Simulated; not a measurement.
# What a change does: single-point calculation on MoS2

System: MoS2 (3 atoms in the cell).
Method of run A: DFT PBE, scalar-relativistic, plane waves, PAW, spin-polarised.

The structure derives from an entry of the Crystallography Open Database. Text and figures count atoms from 1; the logs count them from 0 in places.

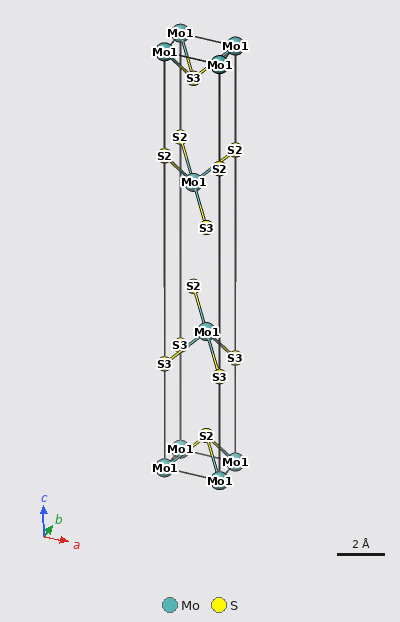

The input geometry (ball-and-stick view of the cell 3 times as large as that of the calculation, set on its symmetry axes, seen slightly off an axis; atoms are numbered from 1 in the order of the input). An atom can appear more than once, as a periodic image. Near neighbours in the periodic cell (some may lie outside the picture): Mo has 6 S at 2.39 Å; S has 3 Mo at 2.39 Å.

**The input, run A**
```yaml
crystal:
  lattice:
    - [1.5855002912, 0.9153890198, 6.1149982466]
    - [-1.5855002912, 0.9153890198, 6.1149982466]
    - [0.0, -1.8307780399, 6.1149982466]
  atoms:
    - { symbol: Mo, position: [0.0, 0.0, 0.0], spin: 2.0 }
    - { symbol: S, position: [0.75, 0.75, 0.75] }
    - { symbol: S, position: [0.25, 0.25, 0.25] }
basis:
  ecutwfc: 420
  ecutrho_ratio: 4
kpoints:
  mp_grid: { grid: [8, 8, 8] }
hamiltonian:
  xc: pbe
scf:
  occupations: { method: gaussian, width: 0.05 }
output:
  forces: true
  stress: true
  eigenvalues: true
  populations: true
magnetization:
  spin_polarized: true
```

Command:
```bash
dft run input.yaml --threads 4 --pin off --max-ram 8192MiB --backend cpu --events-out ev --progress --plain --runs-dir out
```

Hardware: 4 threads of Arm Neoverse V2, 24 GiB of memory available, shared host.

**Output, shortened to warnings, some set-up lines, iterations and results (run A)**
```
WARN: the starting moments were not kept: the SCF closed with an absolute magnetisation of 2.2e-6 μB, where they sum to 2 μB in size (1 site). That is at most 0.1 of that sum. Measured as dr2_m measures the in/out step, that magnetisation stands 9.3e-13 eV from none, at or under the dr2_threshold of 1.0e-7 eV: it is no larger than a step whose dr2_m would equal this threshold. The system may hold …
Basis set: ecut = 420 eV, 1023 PW (Γ), FFT grids on a1−a3, a2−a3, a3, exchange–correlation on 48×48×90 points (8 copies of the dense FFT grid, shifted against one another)
Symmetry: 12 space group operations
k-points: 65 of 512
Initial density: superposition of atomic densities (chi_scale 0.1, normalization cell)
[...]
SCF iter   1: F=—  HF=-6763.386573 eV  |F-HF|=—  |Δ(HF+E_count)|=         —  Δρ=6.71e-2 (↑6.71e-2 ↓2.92e-2)  dr2=4.37e0  dr2_m=6.01e-1  M=0.320 μB ∫|m|=0.373 μB  β_m=0.30  …
SCF iter   2: F=—  HF=-6762.502218 eV  |F-HF|=—  |Δ(HF+E_count)|=   8.84e-1  Δρ=4.53e-2 (↑4.53e-2 ↓2.12e-2)  dr2=1.68e0  dr2_m=3.13e-1  M=0.282 μB ∫|m|=0.321 μB  β_m=0.57  …
SCF iter   3: F=—  HF=-6761.851281 eV  |F-HF|=—  |Δ(HF+E_count)|=   6.51e-1  Δρ=1.04e-2 (↑6.72e-3 ↓1.04e-2)  dr2=1.35e-1  dr2_m=2.08e-2  M=0.092 μB ∫|m|=0.122 μB  β_m=0.79  …
SCF iter   4: F=—  HF=-6761.885680 eV  |F-HF|=—  |Δ(HF+E_count)|=   3.44e-2  Δρ=2.43e-3 (↑2.43e-3 ↓2.03e-3)  dr2=2.05e-2  dr2_m=1.61e-4  M=0.008 μB ∫|m|=0.021 μB  β_m=0.87  …
SCF iter   5: F=—  HF=-6761.886914 eV  |F-HF|=—  |Δ(HF+E_count)|=   1.23e-3  Δρ=8.62e-4 (↑7.71e-4 ↓8.62e-4)  dr2=4.96e-3  dr2_m=8.82e-5  M=0.006 μB ∫|m|=0.009 μB  β_m=0.94  …
SCF iter   6: F=—  HF=-6761.886913 eV  |F-HF|=—  |Δ(HF+E_count)|=   1.17e-6  Δρ=2.89e-4 (↑2.59e-4 ↓2.89e-4)  dr2=3.15e-4  dr2_m=7.43e-7  M=-0.000 μB ∫|m|=0.001 μB  β_m=0.97  …
SCF iter   7: F=—  HF=-6761.887075 eV  |F-HF|=—  |Δ(HF+E_count)|=   1.62e-4  Δρ=1.16e-4 (↑1.16e-4 ↓7.92e-5)  dr2=5.40e-5  dr2_m=3.52e-7  M=-0.000 μB ∫|m|=0.001 μB  β_m=0.98  …
SCF iter   8: F=—  HF=-6761.887099 eV  |F-HF|=—  |Δ(HF+E_count)|=   2.42e-5  Δρ=2.87e-5 (↑2.87e-5 ↓1.86e-5)  dr2=1.78e-6  dr2_m=4.07e-8  M=-0.000 μB ∫|m|=0.000 μB  β_m=0.99  …
SCF iter   9: F=—  HF=-6761.887101 eV  |F-HF|=—  |Δ(HF+E_count)|=   1.48e-6  Δρ=1.18e-5 (↑9.71e-6 ↓1.18e-5)  dr2=6.37e-7  dr2_m=9.29e-10  M=-0.000 μB ∫|m|=0.000 μB  β_m=1.00  …
SCF iter  10: F=—  HF=-6761.887101 eV  |F-HF|=—  |Δ(HF+E_count)|=   1.73e-8  Δρ=2.13e-6 (↑2.13e-6 ↓1.35e-6)  dr2=1.29e-8  dr2_m=1.95e-10  M=-0.000 μB ∫|m|=0.000 μB  β_m=0.97  …
SCF iter  11: F=-6761.887101 eV  HF=-6761.887101 eV  |F-HF|=7.30e-10  |Δ(HF+E_count)|=   4.04e-9  Δρ=5.32e-7 (↑5.32e-7 ↓4.30e-7)  dr2=1.10e-9  dr2_m=5.78e-12  M=0.000 μB …
SCF 1 converged in 11 iterations: F = -6761.887101 eV  dr2 = 1.10e-9
WARN: the starting moments were not kept: the SCF closed with an absolute magnetisation of 2.2e-6 μB, where they sum to 2 μB in size (1 site). That is at most 0.1 of that sum. Measured as dr2_m measures the in/out step, that magnetisation stands 9.3e-13 eV from none, at or under the dr2_threshold …
SCF converged after 11 iterations
Magnetization: 0.0000 μB (13.0000 up, 13.0000 down)
Absolute magnetization: 0.0000 μB (∫|ρ↑−ρ↓|, with the PAW one-centre terms)
Spin contamination: 0.0000 ħ² per cell (⟨S²⟩ above its minimum at these occupations)
Per-site moments (μB) at R_I (Å): [(1.2550300607785978e-6, 0.9838642516800256), (-1.99334447286042e-7, 0.9838642516800256), (-1.993344472072555e-7, 0.9838642516800256)]
Free energy (F): -6761.887101 eV
Harris-Foulkes:  -6761.887101 eV  (|F-HF|=7.30e-10)
Internal energy: -6761.885065 eV  (E = F + TS)
E sigma→0 (E₀):  -6761.886083 eV
Entropy (-TS):   -0.002036 eV (-0.679 meV/atom)
Fermi energy:    11.206305 eV
--- Per-component energies (eV) ---
  E_band       = -154.849384
  E_kinetic    = 658.503466
  E_local      = -1978.936049  (includes V_loc(G=0)·N_el)
  E_nonlocal   = 199.703205
  E_hartree    = 762.675913
  E_xc         = -379.090239
  E_vxc        = -405.799868  (∫ρ·V_xc dr)
  E_paw        = -4401.801341  (= ΣΔE_a)
[...]
```

The input of run B differs as follows (lines with − go, lines with + come):
```diff
-    - [1.5855002912, 0.9153890198, 6.1149982466]
-    - [-1.5855002912, 0.9153890198, 6.1149982466]
-    - [0.0, -1.8307780399, 6.1149982466]
+    - [1.585292972146, 0.9152693241962, 6.116597747284]
+    - [-1.585292972146, 0.9152693241962, 6.116597747284]
+    - [6.248057969987e-35, -1.830538648442, 6.116597747277]
-    - { symbol: Mo, position: [0.0, 0.0, 0.0], spin: 2.0 }
-    - { symbol: S, position: [0.75, 0.75, 0.75] }
-    - { symbol: S, position: [0.25, 0.25, 0.25] }
+    - { symbol: Mo, position: [2.521630196635e-19, 2.521630196635e-19, 2.521630196589e-19], spin: 2.0 }
+    - { symbol: S, position: [0.7532621580392, 0.7532621580392, 0.7532621580392] }
+    - { symbol: S, position: [0.2467378419608, 0.2467378419608, 0.2467378419608] }
+  symmetry: { detect: false }
+  mixing: { preconditioner: ldos }
-  eigenvalues: true
-  populations: true
```

Predict how the results change.

With the same functional and potentials, run B lies 19.6 meV per atom lower. The pressure goes from 7.97 to 1.96 GPa. The largest force goes from 0.995 to 0.010 eV/Å. The SCF takes 10 iterations against 11. The irreducible k-points go from 65 to 260. On the same kind of shared host run B took about 5.1 times as long.

**Output, shortened to warnings, some set-up lines, iterations and results (run B)**
```
WARN: the starting moments were not kept: the SCF closed with an absolute magnetisation of 3.3e-6 μB, where they sum to 2 μB in size (1 site). That is at most 0.1 of that sum. Measured as dr2_m measures the in/out step, that magnetisation stands 1.3e-12 eV from none, at or under the dr2_threshold of 1.0e-7 eV: it is no larger than a step whose dr2_m would equal this threshold. The system may hold …
Basis set: ecut = 420 eV, 1023 PW (Γ), FFT grids on a1−a3, a2−a3, a3, exchange–correlation on 48×48×90 points (8 copies of the dense FFT grid, shifted against one another)
Symmetry: 1 space group operations
k-points: 260 of 512 (time reversal used)
Initial density: superposition of atomic densities (chi_scale 0.1, normalization cell)
[...]
SCF iter   1: F=—  HF=-6763.300186 eV  |F-HF|=—  |Δ(HF+E_count)|=         —  Δρ=6.72e-2 (↑6.72e-2 ↓2.85e-2)  dr2=4.41e0  dr2_m=6.09e-1  M=0.297 μB ∫|m|=0.371 μB  β_m=0.30  …
SCF iter   2: F=—  HF=-6762.330358 eV  |F-HF|=—  |Δ(HF+E_count)|=   9.70e-1  Δρ=4.45e-2 (↑4.45e-2 ↓2.00e-2)  dr2=1.60e0  dr2_m=3.27e-1  M=0.228 μB ∫|m|=0.305 μB  β_m=0.52  …
SCF iter   3: F=—  HF=-6761.941460 eV  |F-HF|=—  |Δ(HF+E_count)|=   3.89e-1  Δρ=8.72e-3 (↑8.72e-3 ↓8.36e-3)  dr2=1.57e-2  dr2_m=2.78e-2  M=0.071 μB ∫|m|=0.129 μB  β_m=0.64  …
SCF iter   4: F=—  HF=-6761.945200 eV  |F-HF|=—  |Δ(HF+E_count)|=   3.74e-3  Δρ=2.44e-3 (↑2.44e-3 ↓2.07e-3)  dr2=6.89e-4  dr2_m=2.32e-3  M=0.025 μB ∫|m|=0.051 μB  β_m=0.74  …
SCF iter   5: F=—  HF=-6761.945803 eV  |F-HF|=—  |Δ(HF+E_count)|=   6.03e-4  Δρ=5.62e-4 (↑4.74e-4 ↓5.62e-4)  dr2=4.25e-5  dr2_m=1.17e-4  M=0.006 μB ∫|m|=0.016 μB  β_m=0.87  …
SCF iter   6: F=—  HF=-6761.945866 eV  |F-HF|=—  |Δ(HF+E_count)|=   6.35e-5  Δρ=1.05e-4 (↑4.38e-5 ↓1.05e-4)  dr2=4.76e-6  dr2_m=2.20e-6  M=0.001 μB ∫|m|=0.002 μB  β_m=0.90  …
SCF iter   7: F=—  HF=-6761.945871 eV  |F-HF|=—  |Δ(HF+E_count)|=   4.71e-6  Δρ=1.15e-5 (↑1.15e-5 ↓9.29e-6)  dr2=8.83e-8  dr2_m=3.25e-8  M=0.000 μB ∫|m|=0.000 μB  β_m=0.91  …
SCF iter   8: F=—  HF=-6761.945871 eV  |F-HF|=—  |Δ(HF+E_count)|=   1.01e-7  Δρ=2.90e-6 (↑2.50e-6 ↓2.90e-6)  dr2=1.36e-8  dr2_m=1.38e-9  M=-0.000 μB ∫|m|=0.000 μB  β_m=0.90  …
SCF iter   9: F=—  HF=-6761.945871 eV  |F-HF|=—  |Δ(HF+E_count)|=   2.27e-9  Δρ=6.28e-7 (↑6.28e-7 ↓5.86e-7)  dr2=2.40e-10  dr2_m=1.17e-10  M=0.000 μB ∫|m|=0.000 μB  β_m=0.93  …
SCF iter  10: F=-6761.945871 eV  HF=-6761.945871 eV  |F-HF|=4.18e-11  |Δ(HF+E_count)|=  2.73e-10  Δρ=2.01e-7 (↑1.98e-7 ↓2.01e-7)  dr2=7.00e-11  dr2_m=4.74e-12  M=-0.000 μB …
SCF 1 converged in 10 iterations: F = -6761.945871 eV  dr2 = 7.00e-11
WARN: the starting moments were not kept: the SCF closed with an absolute magnetisation of 3.3e-6 μB, where they sum to 2 μB in size (1 site). That is at most 0.1 of that sum. Measured as dr2_m measures the in/out step, that magnetisation stands 1.3e-12 eV from none, at or under the dr2_threshold …
SCF converged after 10 iterations
Magnetization: -0.0000 μB (13.0000 up, 13.0000 down)
Absolute magnetization: 0.0000 μB (∫|ρ↑−ρ↓|, with the PAW one-centre terms)
Spin contamination: 0.0000 ħ² per cell (⟨S²⟩ above its minimum at these occupations)
Per-site moments (μB) at R_I (Å): [(7.428571133085412e-7, 0.9999039562699601), (-4.870472174710165e-7, 0.9999039562699606), (-4.873345057540625e-7, 0.9999039562699601)]
Free energy (F): -6761.945871 eV
Harris-Foulkes:  -6761.945871 eV  (|F-HF|=4.18e-11)
Internal energy: -6761.944085 eV  (E = F + TS)
E sigma→0 (E₀):  -6761.944978 eV
Entropy (-TS):   -0.001786 eV (-0.595 meV/atom)
Fermi energy:    11.165405 eV
--- Per-component energies (eV) ---
  E_band       = -152.595582
  E_kinetic    = 655.215452
  E_local      = -1894.219072  (includes V_loc(G=0)·N_el)
  E_nonlocal   = 199.483558
  E_hartree    = 722.325443
  E_xc         = -377.992904
  E_vxc        = -404.346224  (∫ρ·V_xc dr)
  E_paw        = -4401.552607  (= ΣΔE_a)
[...]
```

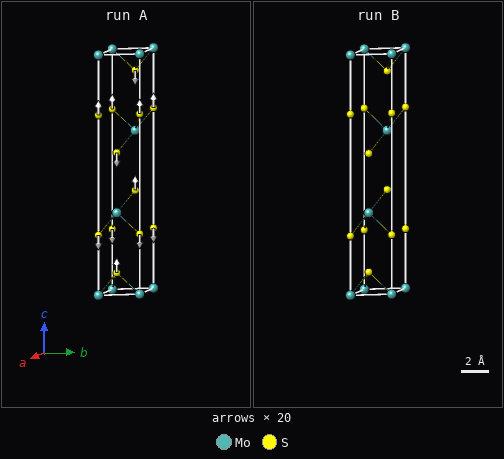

The two input geometries at one scale (ball-and-stick view of the cell 3 times as large as that of the calculation, set on its symmetry axes, seen slightly off an axis). The white arrows on the first give the shifts of the atoms relative to the cell, magnified 20 times. The largest moves relative to the cell, 0.060 Å, are those of S atoms. Mo stays in place. The drawn cell changes at constant volume: a = b stay at 3.171 Å, c 18.345 → 18.350 Å (0.0 %). Among the contacts that change: Mo–S 2.385 → 2.424 Å.

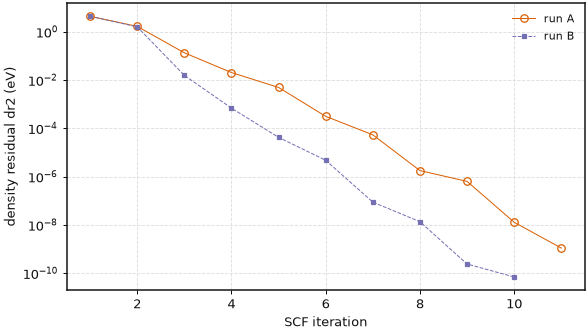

Convergence of the two runs: density residual dr2 against the SCF iteration. Run A takes 11 iterations in all, and run B takes 10.

**The two runs side by side**

| quantity | run A | run B |
| --- | --- | --- |
| outcome | converged | converged |
| free energy per atom (eV) | −2253.9624 | −2253.9820 |
| energy per atom, smearing taken to zero (eV) | −2253.9620 | −2253.9817 |
| gap on the mesh (eV) | 0.00 | – |
| net moment of the cell (μB) | 0.00 | 0.00 |
| absolute moment of the cell (μB) | 0.00 | 0.00 |
| pressure (GPa) | 7.97 | 1.96 |
| largest force (eV/Å) | 0.995 | 0.010 |
| SCF iterations | 11 | 10 |
| irreducible k-points | 65 | 260 |
| plane waves at Γ | 1023 | 1023 |
| wall time (shared host) | 2.4 s | 12 s |

For both runs: Warnings: starting moments were lost or changed. For run A: The cell is under a pressure of 8.0 GPa at this level, so it is not at its volume of zero pressure.
